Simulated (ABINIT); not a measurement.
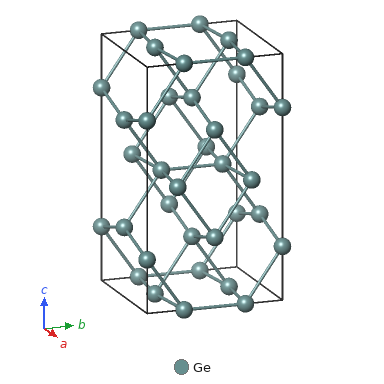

System: Ge, space group Fmmm (No. 69). The picture shows the conventional cell.

Starting cell:
```yaml
crystal:
  lattice:
    - [0.00000, 2.88574, 5.11566]
    - [2.63050, 0.00000, 5.11566]
    - [2.63050, 2.88574, 0.00000]
  atoms:
    - { symbol: Ge, position: [0.72649, 0.27351, 0.72649] }
    - { symbol: Ge, position: [0.27351, 0.72649, 0.27351] }
    - { symbol: Ge, position: [0.21813, 0.21813, 0.78187] }
    - { symbol: Ge, position: [0.78187, 0.78187, 0.21813] }
```

Method: plane-wave DFT, no spin polarisation; energies at scaled volumes of the given cell, shape and fractions fixed, counted from the fit's minimum, third-order Birch-Murnaghan fit (ABINIT 10.8.3). Level: PBEsol.

- k mesh: 7×7×7
- occupations: Fermi–Dirac
- smearing width: 0.05 eV
- potentials: JTH PAW PBE v2.0
- wave cutoff: 598.7 eV
- program settings: ecut fine grid 1197.3 eV

The printed pressures vanish at a volume slightly off the minimum of the energy fit, as a finite basis (Pulay stress) and smearing make them.

What does the calculation give for the energy and pressure against volume? The volume takes the values 18.25, 18.64, 19.03, 19.42, 19.80, 20.19, 20.58 Å³/atom.

A third-order Birch–Murnaghan fit gives V0 = 18.52 Å³/atom, B0 = 76.7 GPa and B′ = 4.3. The energy is 0.97 meV/atom at volume 18.25 Å³/atom and 45.46 meV/atom at 20.58 Å³/atom; the lowest computed point is at volume 18.64 Å³/atom (0.17 meV/atom). The pressure falls from 0.41 GPa at volume 18.25 Å³/atom to −7.12 GPa at 20.58 Å³/atom, and changes sign near 18.35 Å³/atom.

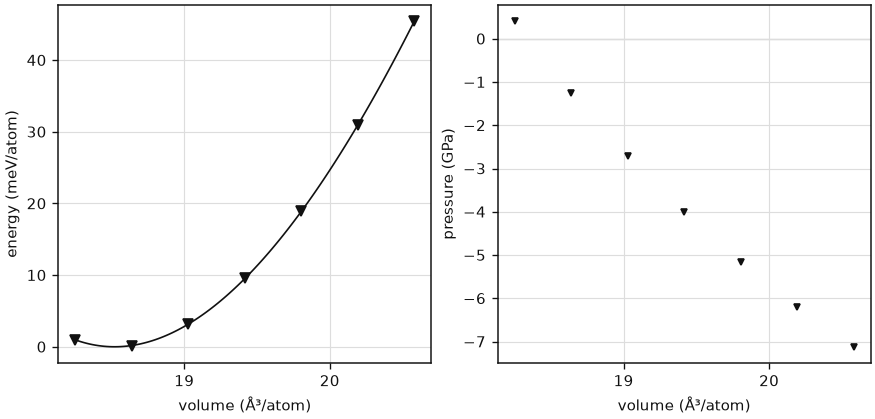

Limits of the calculation: pressures at fixed basis lie under the slope of the energies; the atomic fractions, and in a volume scan the shape, are frozen while scaling, which makes layered, chain and framework solids too stiff.

The PBEsol equation of state behind this (4 atoms in its input) took 63 min of wall time on one thread of Arm Neoverse V2. The command was `abinit run.abi > log 2>&1`. The host was shared with other jobs, which can slow a run.
